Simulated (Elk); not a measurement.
## SnSe: 7 runs along one coordinate

System: SnSe (Fm-3m, 2 atoms in the cell).
Method: Kohn-Sham DFT of a periodic cell, LDA, APW+lo converged, no spin polarisation (Elk 11.2.3 (patched build)).

The 7 runs differ only in the geometry, by an even scaling of the cell at fixed fractional positions. The structure derives from an entry of the Crystallography Open Database.

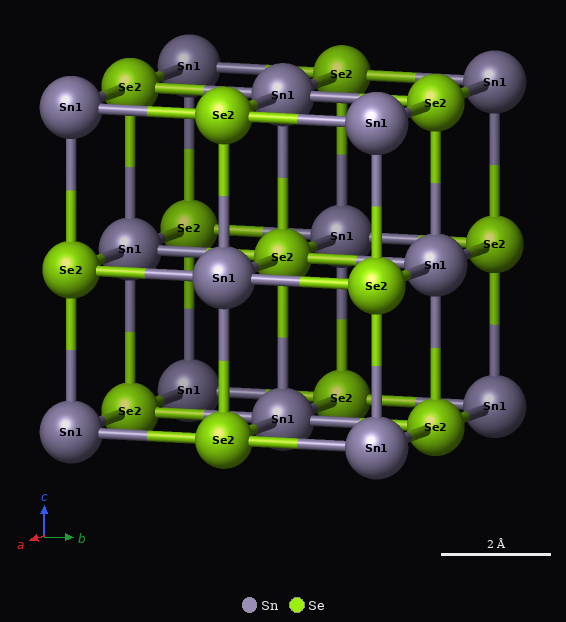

Figure 1. The structure of run 4 (ball-and-stick view of the cell 4 times as large as that of the calculation, set on its symmetry axes, seen slightly off an axis; atoms are numbered from 1 in the order of the input). An atom can appear more than once, as a periodic image.

**The input (elk.in) of run 4**
```
tasks
  0

xctype
  3

rgkmax
  10.0

gmaxvr
  20.0

lmaxapw
  10

lmaxo
  8

nrmtscf
  1.5

nxlo
  2

lorbcnd
  .true.

nempty
  8

epspot
  1e-06

epsengy
  1e-05

maxscl
  120

stype
  3

swidth
  0.001837466

tforce
  .true.

sppath
  './'

avec
  0.00000000000 5.68807563512 5.68807563512
  5.68807563512 0.00000000000 5.68807563512
  5.68807563512 5.68807563512 0.00000000000

atoms
  2
  'Sn.in'
  1
  0.0000000000 0.0000000000 0.0000000000   0.000 0.000 0.000
  'Se.in'
  1
  0.5000000000 0.5000000000 0.5000000000   0.000 0.000 0.000

ngridk
  8 8 8
```

**Species file Sn.in of run 4**
```
 'Sn'                                       : spsymb
 'tin'                                      : spname
  -50.0000                                  : spzn
   216395.0922                              : spmass
  0.282843E-06    2.6000    49.2770    600    : rminsp, rmt, rmaxsp, nrmt
  17                                        : nstsp
   1   0   1   2.00000  T                   : nsp, lsp, ksp, occsp, spcore
   2   0   1   2.00000  T
   2   1   1   2.00000  T
   2   1   2   4.00000  T
   3   0   1   2.00000  T
   3   1   1   2.00000  T
   3   1   2   4.00000  T
   3   2   2   4.00000  T
   3   2   3   6.00000  T
   4   0   1   2.00000  T
   4   1   1   2.00000  F
   4   1   2   4.00000  F
   4   2   2   4.00000  F
   4   2   3   6.00000  F
   5   0   1   2.00000  F
   5   1   1   1.00000  F
   5   1   2   1.00000  F
   1                                        : apword
    0.1500   0  F                           : apwe0, apwdm, apwve
   0                                        : nlx
   5                                        : nlorb
   0   2                                    : lorbl, lorbord
    0.1500   0  F                           : lorbe0, lorbdm, lorbve
    0.1500   1  F
   1   2                                    : lorbl, lorbord
    0.1500   0  F                           : lorbe0, lorbdm, lorbve
    0.1500   1  F
   2   2                                    : lorbl, lorbord
    0.1500   0  F                           : lorbe0, lorbdm, lorbve
    0.1500   1  F
   1   2                                    : lorbl, lorbord
    0.1500   0  F                           : lorbe0, lorbdm, lorbve
   -3.1993   0  T
   2   2                                    : lorbl, lorbord
    0.1500   0  F                           : lorbe0, lorbdm, lorbve
   -0.9327   0  T
```

**Species file Se.in of run 4**
```
 'Se'                                       : spsymb
 'selenium'                                 : spname
  -34.0000                                  : spzn
   143935.2749                              : spmass
  0.342997E-06    2.4000    37.1314    500    : rminsp, rmt, rmaxsp, nrmt
  12                                        : nstsp
   1   0   1   2.00000  T                   : nsp, lsp, ksp, occsp, spcore
   2   0   1   2.00000  T
   2   1   1   2.00000  T
   2   1   2   4.00000  T
   3   0   1   2.00000  T
   3   1   1   2.00000  T
   3   1   2   4.00000  T
   3   2   2   4.00000  F
   3   2   3   6.00000  F
   4   0   1   2.00000  F
   4   1   1   2.00000  F
   4   1   2   2.00000  F
   1                                        : apword
    0.1500   0  F                           : apwe0, apwdm, apwve
   0                                        : nlx
   5                                        : nlorb
   0   2                                    : lorbl, lorbord
    0.1500   0  F                           : lorbe0, lorbdm, lorbve
    0.1500   1  F
   1   2                                    : lorbl, lorbord
    0.1500   0  F                           : lorbe0, lorbdm, lorbve
    0.1500   1  F
   2   2                                    : lorbl, lorbord
    0.1500   0  F                           : lorbe0, lorbdm, lorbve
    0.1500   1  F
   2   2                                    : lorbl, lorbord
    0.1500   0  F                           : lorbe0, lorbdm, lorbve
   -1.9444   0  T
   0   2                                    : lorbl, lorbord
    0.1500   0  F                           : lorbe0, lorbdm, lorbve
   -0.6402   0  T
```

Command:
```bash
OMP_NUM_THREADS=2 elk
```

Run 6 has the same physical settings and fractional positions; its lattice vectors (Å) are:
```
   0.000000    3.049610    3.049610
   3.049610    0.000000    3.049610
   3.049610    3.049610    0.000000
```

**Results, with one run withheld**

| run | volume per atom (Å³) | free energy per atom, from the lowest run given (meV) | gap on the mesh (eV) |
| --- | --- | --- | --- |
| 1 | 25.635 | 0.00 | 0.78 |
| 2 | 26.180 | 2.53 | 0.75 |
| 3 | 26.725 | 8.86 | 0.70 |
| 4 | 27.271 | 18.69 | 0.61 |
| 5 | 27.816 | 31.56 | 0.53 |
| 6 | 28.362 | ? | ? |
| 7 | 28.907 | 65.30 | 0.38 |

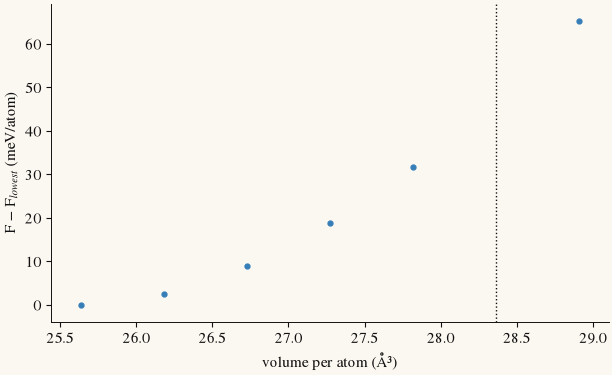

Figure 2. Free energy per atom of the runs given; the dotted line marks run 6.

Estimate the energy of run 6 from the others.

A cubic polynomial in V^(−2/3) (the Birch–Murnaghan form), fitted to the 6 runs given, misses them by at most 0.01 meV per atom. With x = V^(−2/3) − 0.11096 Å⁻², it reads F = 14.419 − 6810.3 x + 7.9938e+05 x² + 8.6153e+05 x³ (meV per atom). At run 6 it gives 47.21 meV per atom, and the run itself gives 47.20. The fit has no minimum inside this range. The gap on the mesh goes, without turning, from 0.78 eV in run 1 to 0.38 eV in run 7; run 6 has 0.45 eV. These are gaps of this functional on this mesh, which can miss the band edges; they aren't the measured gap.

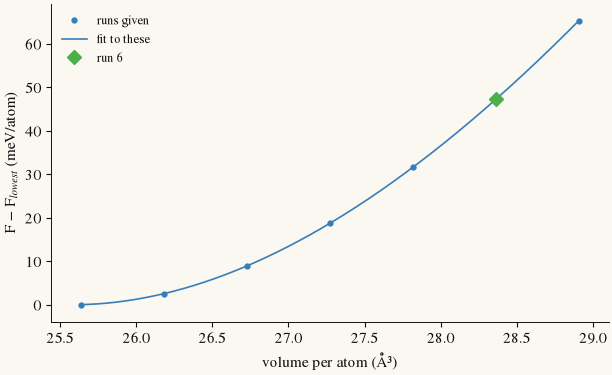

Figure 3. The fit and the withheld run.

**End of the output (run 6)**
```
[...]



Charges :
 core                        :    48.00000000
 valence                     :    36.00000000
 interstitial                :    3.643527013
 muffin-tins (core leakage)
  species : 1 (Sn)
   atom 1                    :    47.94151178     (  0.6595269666E-04)
  species : 2 (Se)
   atom 1                    :    32.41496121     (  0.5817588164E-04)
 total in muffin-tins        :    80.35647299
 total calculated charge     :    83.99984676
 total charge                :    84.00000000
 error                       :   0.1532435922E-03

┌──────────────────────────────┐
│ Self-consistent loop stopped │
└──────────────────────────────┘

Wrote STATE.OUT

Forces :
 species :    1 (Sn)
  atom :    1
   Hellmann-Feynman          :    -0.00000000   -0.00000000    0.00000000
   IBS                       :     0.00000000    0.00000000   -0.00000000
   total force               :     0.00000000    0.00000000    0.00000000
   total magnitude           :     0.00000000
 species :    2 (Se)
  atom :    1
   Hellmann-Feynman          :    -0.00000000    0.00000000   -0.00000000
   IBS                       :     0.00000000   -0.00000000    0.00000000
   total force               :    -0.00000000   -0.00000000   -0.00000000
   total magnitude           :     0.00000000
```

Timing: 7 timed runs behind this (LDA equation of state; inputs of 2 atoms) took 41 to 47 s of wall time each (median 43 s), on 2 threads of Arm Neoverse V2. The hosts were shared, so the times are rough.
